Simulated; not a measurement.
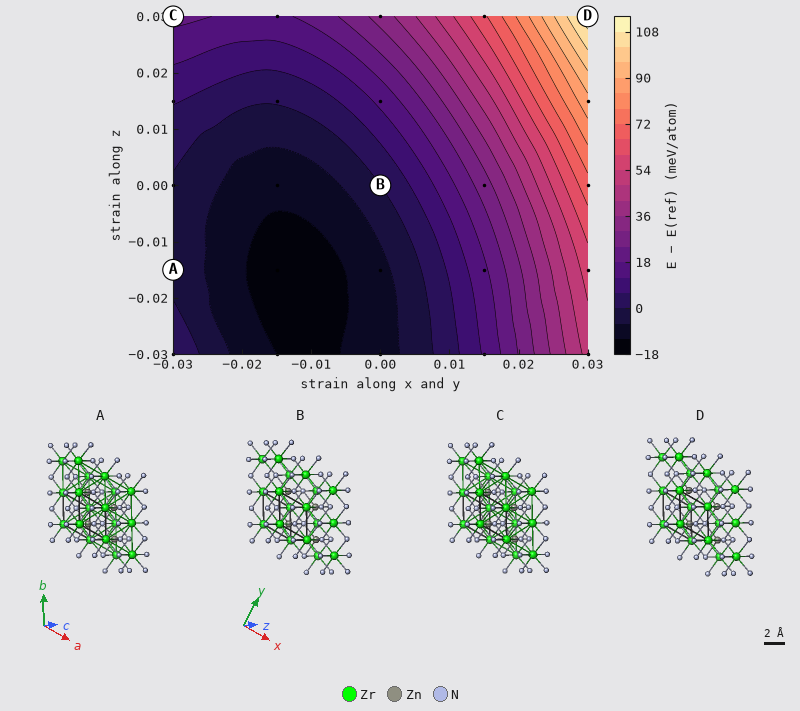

Energy scan for crystalline ZrZnN$_{2}$ (P3m1), in which the cell is strained equally along x and y and separately along z, with the atoms kept at their fractional coordinates. x, y and z are the Cartesian axes of the input. The map is interpolated between the computed points (dots). The lettered frames are marked on it. The picture is a ball-and-stick view of the cell of the calculation, repeated 2 × 2 × 1 with one cell outlined, seen along the c axis, with a slight tilt.

The calculation used DFT LDA, scalar-relativistic, plane waves, PAW. Settings: plane-wave cutoff 420 eV; k-point mesh 9 × 9 × 6; occupations gaussian; smearing width 0.05 eV; no spin polarisation. Energies (free energies at the smearing named) are counted from the cell as listed in its source, which wasn't relaxed.

### Where is the lowest point of the map, and what else does it tell?

In pairs of (strain along x and y; strain along z): the lowest computed point lies at (−0.015, −0.015) (−14.4 meV/atom), the highest at (0.030, 0.030) (111.6 meV/atom). The valley is tilted: raising the in-plane strain is made harder by raising the strain along z (cross term 0.30 of the geometric mean of the two curvatures). Over the ranges scanned the energy rises more along the first axis, the in-plane strain. The pressure runs from −21.7 GPa at (0.030, 0.030) to 11.6 GPa at (−0.030, −0.030). The frames lie at A (−0.030, −0.015): −1.4 meV/atom, B (0.000, 0.000): 0.0 meV/atom, C (−0.030, 0.030): 19.7 meV/atom, D (0.030, 0.030): 111.6 meV/atom.

Run times: 24 of the runs behind this (LDA single point; inputs of 4 atoms) took 2 to 2.2 s of wall time each (median 2.1 s), on one thread (processor not recorded). The program was a development build.
